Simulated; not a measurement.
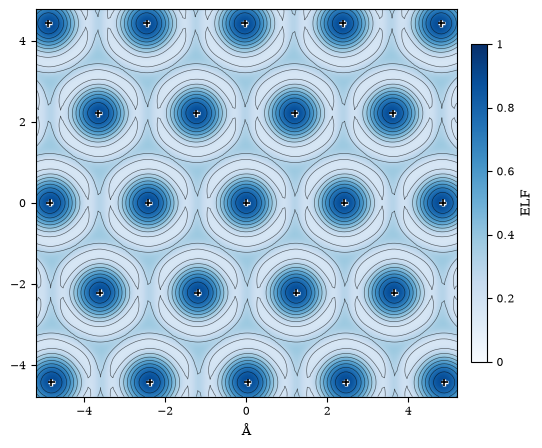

The electron localisation function on a plane through atoms (crosses mark nuclei in the plane).

The calculation used an electronic-structure code, DFT, PBE, PAW with the program's default frozen-core files, scalar-relativistic.

Candidates:
A. CoSi₂, a = 3.83 Å, b = 3.83 Å, c = 5.25 Å, α = 90.00°, β = 90.00°, γ = 90.00°. Space group I4/mmm; the program warned that a starting moment wasn't kept; spin-polarised, but the moments vanished.
B. MnPd, a = 2.88 Å, b = 2.88 Å, c = 7.17 Å, α = 90.00°, β = 90.00°, γ = 90.00°. Space group P4/mmm; spin-polarised.
C. Fe, a = 4.43 Å, b = 2.42 Å, c = 4.43 Å, α = 90.48°, β = 113.70°, γ = 90.48°. Space group Fmmm; a cell that goes back to a database of computed crystals (as listed there, or changed since), not necessarily the ambient phase; spin-polarised.

### Which candidate gave the map?

Candidate C: Fe on the (100) plane of the calculation cell, which holds Fe. Fe–Fe (2.42 Å): the ELF is about 0.30 at the midpoint (no shared electron pair shows on this line). Fe–Fe (2.52 Å): the ELF is about 0.30 at the midpoint.

Cost: 3 timed runs behind this (inputs of 3 to 4 atoms) took 4.3 to 54 s of wall time each, on 2 threads of AMD EPYC 9R45 (Zen 5) or Intel Xeon 6975P-C (Granite Rapids). The hosts were shared, so the times are rough. The program was a development build.
